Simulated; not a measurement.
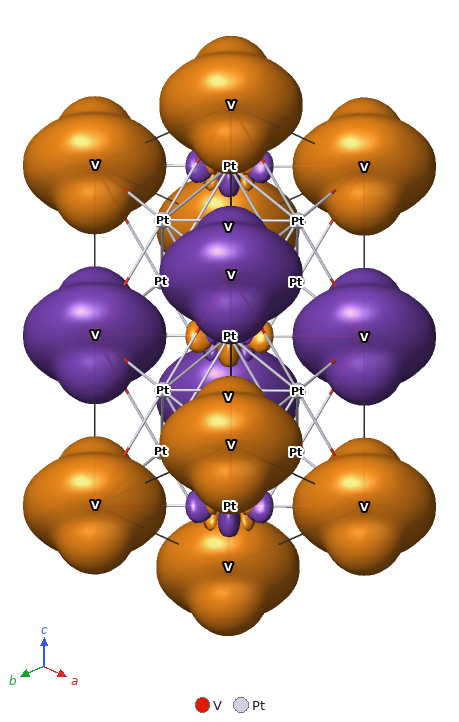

The picture shows: VPt$_{3}$. Isosurfaces of the magnetisation density (up minus down) at +0.015 (orange) and −0.015 e/Å³ (purple), seen at an oblique angle. Sticks mark near contacts.

Space group Pm-3m; computed pressure about 10 GPa in this cell; spin-polarised.

These are results of DFT PBE, scalar-relativistic, plane waves, PAW, not measurements.

Core electrons are frozen (PAW), and the valence fields are smoothed inside the atomic spheres.

```yaml
crystal:
  lattice:
    - [3.87000, 0.00000, 0.00000]
    - [0.00000, 3.87000, 0.00000]
    - [0.00000, 0.00000, 7.74000]
  atoms:
    - { symbol: V, position: [0.00000, 0.00000, 0.00000] }
    - { symbol: Pt, position: [0.00000, 0.50000, 0.25000] }
    - { symbol: Pt, position: [0.50000, 0.00000, 0.25000] }
    - { symbol: Pt, position: [0.50000, 0.50000, 0.00000] }
    - { symbol: V, position: [0.00000, 0.00000, 0.50000] }
    - { symbol: Pt, position: [0.00000, 0.50000, 0.75000] }
    - { symbol: Pt, position: [0.50000, 0.00000, 0.75000] }
    - { symbol: Pt, position: [0.50000, 0.50000, 0.50000] }
```

Where is the spin, and how is it ordered?

The spin density sits on V: +1.2 μB and −1.2 μB in one cell of 8 atoms: antiferromagnetic in this solution, which needn't be the ground state, with some nearest magnetic neighbours parallel and some opposed. The cell of the calculation (8 atoms) carries 0.0 μB of net spin moment.

Run time: the PBE single point behind this (8 atoms in its input) took 1.9 min on one thread of Intel Xeon at 2.8 GHz (Skylake/Cascade Lake), with a peak memory of 1.3 GiB. The command was `dft run input.yaml --threads 1 --pin off --max-ram 2560MiB --backend cpu --events-out ev --progress --plain --runs-dir out`. The host was shared with other jobs. The program was a development build.
